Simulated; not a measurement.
C: several calculations on one system

**1. Relaxation**

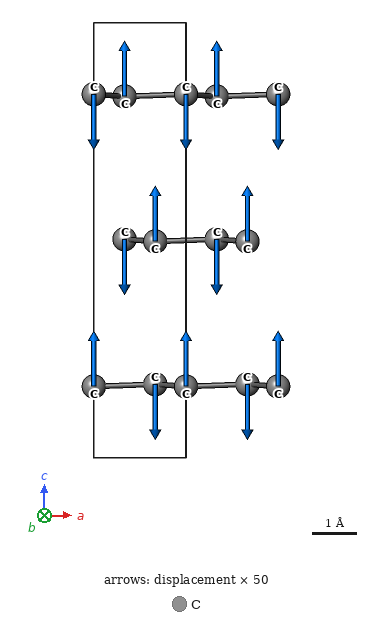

A relaxation of a crystal of C (set up in R-3m) (coarse preliminary run). The starting structure is drawn; blue arrows show the displacements (the part carried along by the change of the cell is left out), 50 times their true length.

The picture is a ball-and-stick view of the conventional cell (3 times the calculation's cell), repeated 2 × 1 × 1 with one cell outlined, seen along the b axis. Lengths and directions refer to the drawn axes.

The calculation used DFT PBE+D3(BJ), scalar-relativistic, plane waves, PAW.

Input file:
```yaml
crystal:
  lattice:
    - [1.2280263465, 0.7090013417, 3.3470108394]
    - [-1.2280263465, 0.7090013417, 3.3470108394]
    - [0.0, -1.4180026834, 3.3470108394]
  atoms:
    - { symbol: C, position: [0.164, 0.164, 0.164] }
    - { symbol: C, position: [0.836, 0.836, 0.836] }
basis:
  ecutwfc: 420
kpoints:
  mp_grid: { grid: [12, 12, 12] }
hamiltonian:
  xc: pbe
  dispersion: d3bj
scf:
  occupations: { method: gaussian, width: 0.1 }
output:
  forces: true
  stress: true
  eigenvalues: true
relax:
  adjacent_minimum: "off"
  f_tol: 0.05
  max_steps: 80
  cell: { stress_tol: 0.5 }
```

Command:
```bash
dft run input.yaml --threads 1 --pin off --max-ram 2560MiB --backend cpu --events-out ev --progress --plain --runs-dir out
```

What did the optimiser do to the structure, and how much energy did it gain?

Answer. After 2 accepted moves (3 points after the start) the energy has fallen by 12.1 meV per atom. Largest force component: 0.86 eV/Å at the start, 0.0015 eV/Å at the end. The pressure goes from 3.09 to 0.10 GPa. The SCF was repeated once at an unchanged geometry on a basis and grid sized afresh for the cell, which shifted the energy by 0.1 meV per atom at most. The largest moves relative to the cell, 0.026 Å, are those of C1 and C2. C1 goes along +c. The drawn cell changes as follows: a = b 2.456 → 2.465 Å (+0.4 %), c 10.041 → 10.011 Å (−0.3 %); the volume changes by +0.4 %. Among the contacts that change: C1–C2 1.419 → 1.423 Å. The space group stays R-3m (No. 166).

**2. A change**

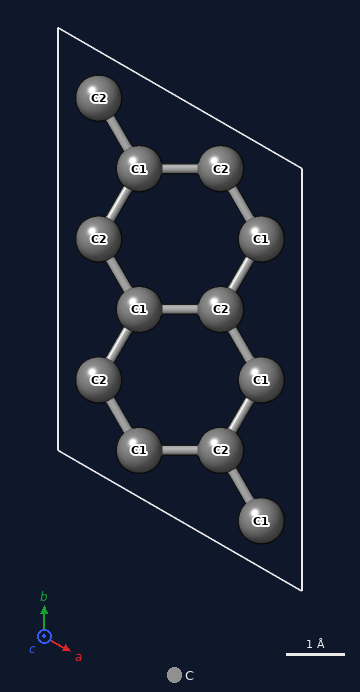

The starting point is a slab of composition C (cut from the R-3m phase). A ball-and-stick model of the 2 × 3 repeat of the cell, outlined in the plane, without the vacuum, seen along the c axis.

Theory: DFT PBE+D3(BJ), scalar-relativistic, plane waves, PAW. (plane-wave cutoff 420 eV; k-point mesh 18 × 18 × 1; occupations gaussian; smearing width 0.1 eV; no spin polarisation)

Change: The sheet is strained in its plane (biaxially) by −4.0 %. The atoms are relaxed.

Question: What is the effect?

Answer: The energy rises by 126 meV per atom. In the plane the drawn cell goes a 4.931 → 4.734 Å (−4.0 %), b 7.397 → 7.101 Å (−4.0 %). No atom moves by more than 0.005 Å relative to the cell and the layer's centre. Near-neighbour distances before and after: C–C 1.424 → 1.367 Å.

The changed structure in the same view:

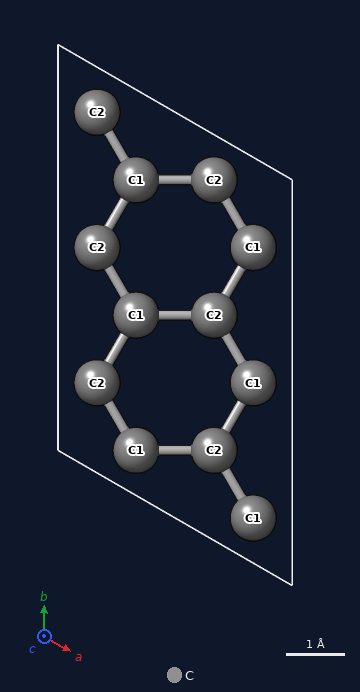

**3. Series**

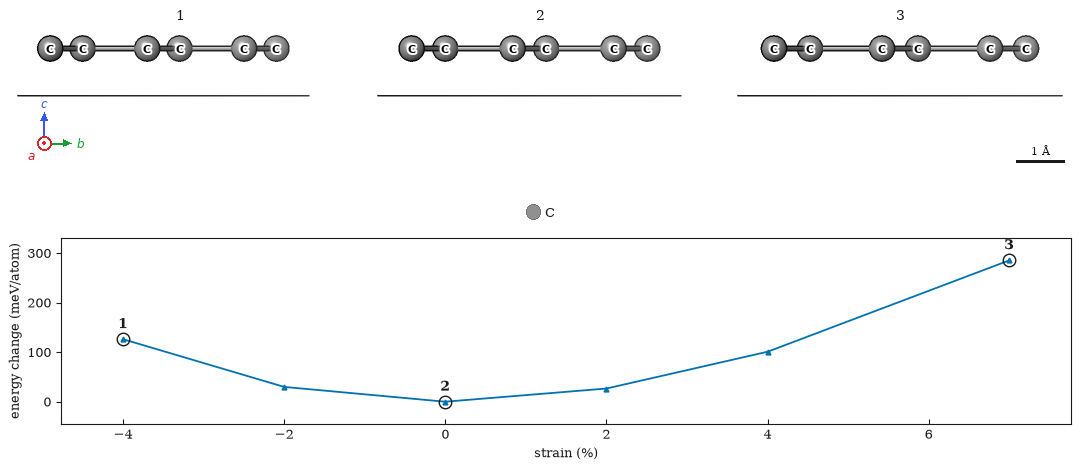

Members of a series of calculations on a slab of composition C (cut from the R-3m phase), marked on the first curve. A ball-and-stick model of the 2 × 3 repeat of the cell, outlined in the plane, without the vacuum, seen along the a axis.

Method: DFT PBE+D3(BJ), scalar-relativistic, plane waves, PAW. (plane-wave cutoff 420 eV; k-point mesh 18 × 18 × 1; occupations gaussian; smearing width 0.1 eV; no spin polarisation)

Describe the series.

Answer. A sheet under strain in its plane, biaxially. 1 (strain −4.0 %): energy change 126 meV/atom. 2 (strain 0.0 %): energy change 0.0 meV/atom. 3 (strain 7.0 %): energy change 285 meV/atom. The rest compares 1 with 3. In the plane the drawn cell goes a 4.734 → 5.277 Å (+11.5 %), b 7.101 → 7.915 Å (+11.5 %). Near-neighbour distances before and after: C–C 1.367 → 1.523 Å.

Wall-clock times with 2 atoms in the input, where recorded: PBE+D3(BJ) relaxation (5 runs), 5.1 to 6.2 s each; PBE+D3(BJ) cell relaxation (2 runs), 4.1 to 47 s each. They ran on one thread of various Intel Xeon processors. Each time covers all that its run computed. The hosts were shared, and the program was a development build.
